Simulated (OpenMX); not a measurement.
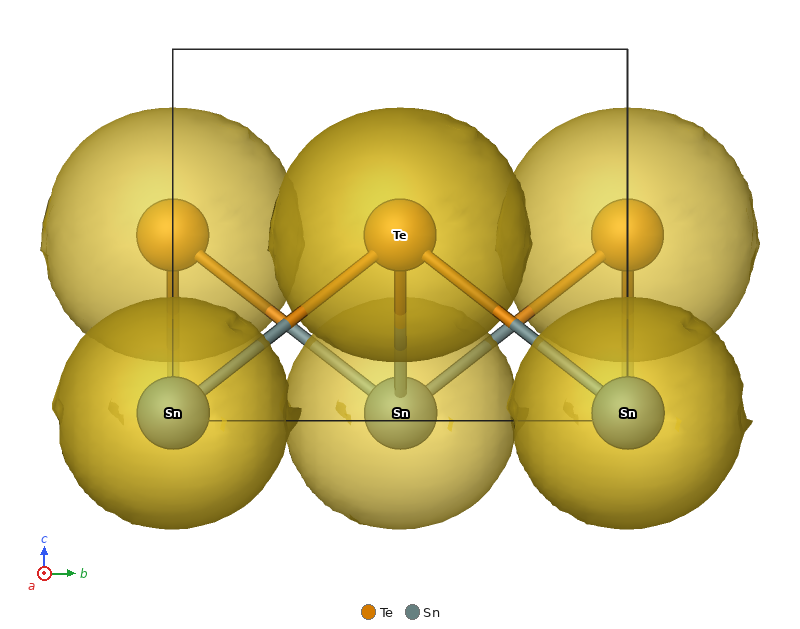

Figure. SnTe. Isosurface of the valence charge density (pseudo) at 0.3 e/Å³ (yellow), seen along the a axis. Sticks mark near contacts.

Space group P1; changed on purpose from its base cell (atoms moved at random by about 0.05 A).

All numbers below come from Kohn-Sham DFT of a periodic cell, LDA, OpenMX 2013 LDA set in OpenMX 3.8.5.

In a pseudopotential calculation such maps are meaningful between the atoms, not at the nuclei.

How is the density connected at this value?

Answer. At this value the density breaks into separate islands; it holds about 80 % of the electrons treated as valence. It bridges none of the near contacts. It is pinched off along the shortest Sn–Te (3.10 Å) and Sn–Te (3.19 Å) contacts. On the grid the lowest density along these lines, outside the cores, is 0.22 e/Å³ (Sn–Te, 3.10 Å) and 0.19 e/Å³ (Sn–Te, 3.19 Å).

The OpenMX run behind this (2 atoms in its input) took 74 s (wall time) on one thread of Arm Neoverse V1. The host was shared, so the time is rough.
